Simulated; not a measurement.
# H4BrN: what the fields show

```cif
data_structure
_symmetry_space_group_name_H-M 'P 1'
_symmetry_Int_Tables_number 1
_cell_length_a 5.6628
_cell_length_b 5.6628
_cell_length_c 4.0207
_cell_angle_alpha 90.000
_cell_angle_beta 90.000
_cell_angle_gamma 90.000
_cell_volume 128.93
loop_
_atom_site_label
_atom_site_type_symbol
_atom_site_fract_x
_atom_site_fract_y
_atom_site_fract_z
_atom_site_occupancy
H1 H 0.00000 0.85092 0.85195 1
H2 H 0.00000 0.14908 0.85195 1
H3 H 0.35092 0.50000 0.85195 1
H4 H 0.64908 0.50000 0.85195 1
H5 H 0.14908 0.00000 0.14805 1
H6 H 0.50000 0.64908 0.14805 1
H7 H 0.50000 0.35092 0.14805 1
H8 H 0.85092 0.00000 0.14805 1
Br1 Br 0.00000 0.50000 0.52178 1
Br2 Br 0.50000 0.00000 0.47822 1
N1 N 0.00000 0.00000 0.00000 1
N2 N 0.50000 0.50000 0.00000 1
```

Space group P4/nmm; a cell that goes back to a database of computed crystals (as listed there, or changed since), not necessarily the ambient phase; started from the database structure prototype, which need not be the ambient phase; not relaxed (largest force 0.3 eV/Å); computed pressure about 3 GPa in this cell.

The calculation used an electronic-structure code, DFT, PBE, plane waves, PAW.

Core electrons are frozen (PAW), and the valence fields are smoothed inside the atomic spheres.

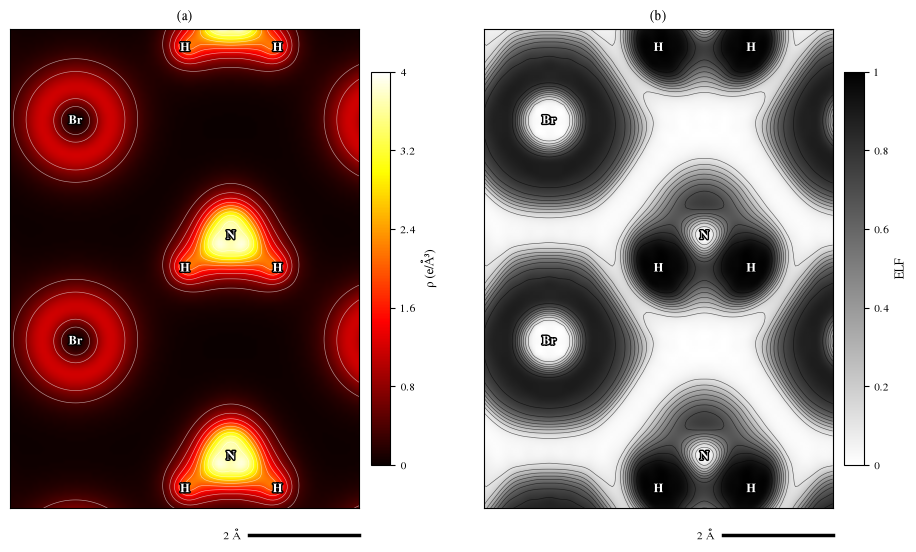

Figure 1. (a) valence pseudo-density; (b) electron localisation function on the (100) plane of the conventional cell.

### What do the fields say about this system?

The section cuts through H, Br and N sites.
N–H (1.03 Å): the density is about 3 e/Å³ at the midpoint; the ELF climbs to about 1 towards the hydrogen, as it does in any bond to H: a covalent bond by its length.
Br–H (2.39 Å): ρ at the midpoint is about 0.35 e/Å³; the ELF climbs to about 1 towards the hydrogen.
Between the atoms the lowest density in this plane is 0.01 e/Å³.

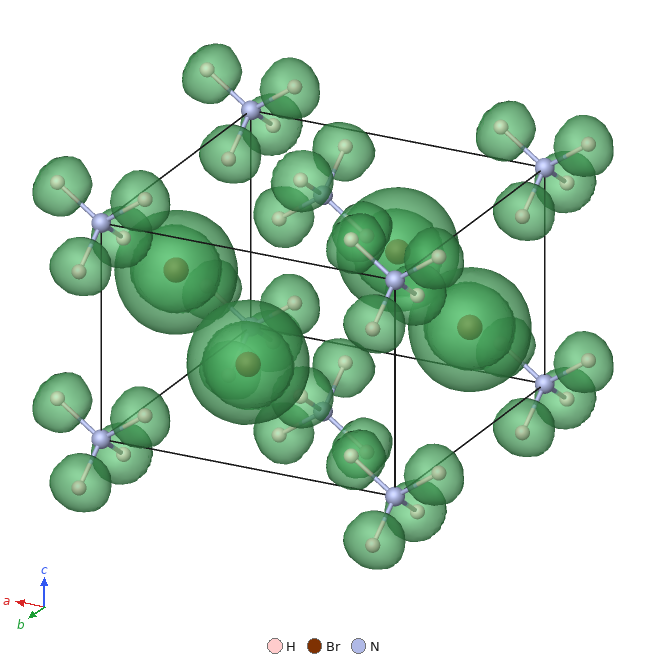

Figure 2. Isosurface of the electron localisation function at 0.85 (green), seen at an oblique angle. Only the valence region is drawn (cores and ρ < 0.01 e/Å³ removed). Sticks mark near contacts.

### Identify the bonds, lone pairs and shells in this picture.

The ELF exceeds this value in eight regions around hydrogen nuclei and two regions wrapped around Br (the valence shell of each), counted in one cell of 12 atoms. Any copies at cell faces, edges or corners count once.

### Does the calculation give a band gap?

It is gapped, with a Kohn–Sham gap of 4.4 eV at the computed k-points (the band edges may lie off the mesh, which would make the gap smaller).

The PBE band structure behind this (12 atoms in its input) needed 17 s (wall time) on one NVIDIA H100 GPU, with 2 threads of AMD EPYC 7R13 (Zen 3). The host was shared, and the program was a development build.
